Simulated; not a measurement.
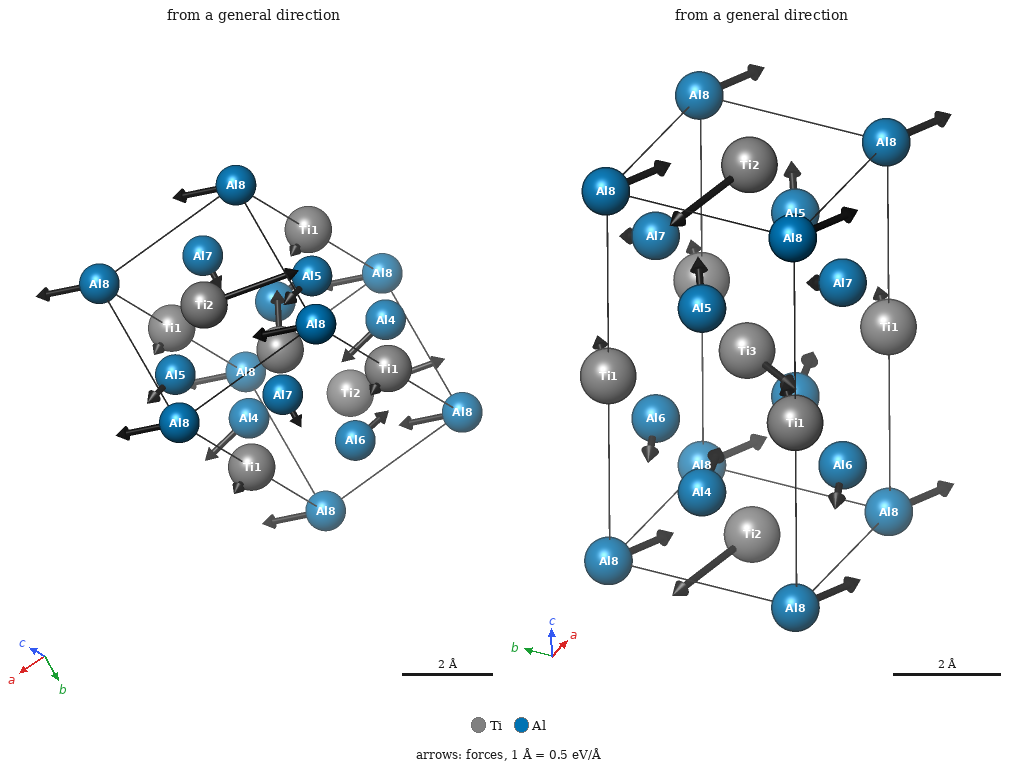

The figure gives a spheres-only picture of the atoms, viewed from two general directions. Thin lines show the simulation cell, with boundary atoms drawn in all their periodic places. The arrows are the computed forces on the atoms.

System: Ti$_{3}$Al$_{5}$. Theory: DFT r2SCAN, scalar-relativistic, plane waves, PAW. Numerical settings: an energy cutoff of 500 eV, a 10×10×6 sampling of the Brillouin zone, Gaussian smearing of 0.15 eV, no spin polarisation.

> Are the forces small enough to call this converged?

No. The atoms still feel forces of up to about 0.91 eV/Å, far above a usual threshold of 0.01 to 0.03 eV/Å.

> Where does the largest force act?

Ti2, about 0.91 eV/Å.

Its origin is a structure listed in the Materials Project. The cell was then strained or its atoms displaced on purpose. It was the input of a calculation with the program.

Timing: the r2SCAN single point behind this (8 atoms in its input) took 3 min (wall time) on 2 threads of AMD EPYC 7R43 (Zen 3), with a peak memory of 1.5 GiB. The host was shared with other jobs. The program was a development build.
